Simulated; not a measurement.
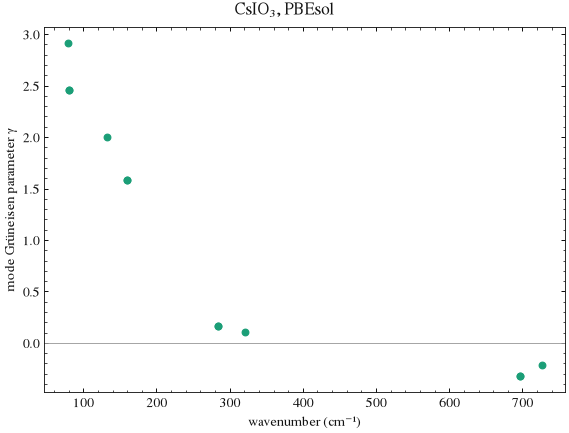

Plotted: mode Grüneisen parameters against frequency for CsIO₃, space group R3m (No. 160).

The given structure:
```xyz
5
Lattice="3.2594 1.8818 2.6713 -3.2594 1.8818 2.6713 0.0000 -3.7636 2.6713" Properties=species:S:1:pos:R:3 pbc="T T T"
Cs    0.0000    0.0000    2.4496
I     0.0000    0.0000    6.3130
O     1.4010   -0.8089    5.4594
O     0.0000    1.6177    5.4594
O    -1.4010   -0.8089    5.4594
```

How it was computed, with an electronic-structure code: mode Grüneisen parameters, minus d ln(frequency) over d ln(volume), from cells at 0.98 and 1.02 times the rest volume with shape and atoms relaxed, modes matched by rank; plane waves with PAW datasets, Γ-centred k mesh. Level: PBEsol, no spin polarisation.

wave cutoff 420 eV; k mesh 6×6×6; occupations fixed; phonon method linear response; q mesh 1×1×1.

What range do the mode Grüneisen parameters cover, and does any mode soften under pressure?

Answer. They run from −0.32 to 2.91; 3 of the 12 modes have negative values and soften under compression.

Wall-clock times: PBEsol cell relaxation (5 atoms), 28 s; PBEsol fixed-volume relaxation (2 runs, 5 atoms), 26 to 39 s each; PBEsol phonon run (3 runs), 3.1 to 3.4 min each. They ran on 2 threads (processor not recorded). Each time covers all that its run computed. The program was a development build.
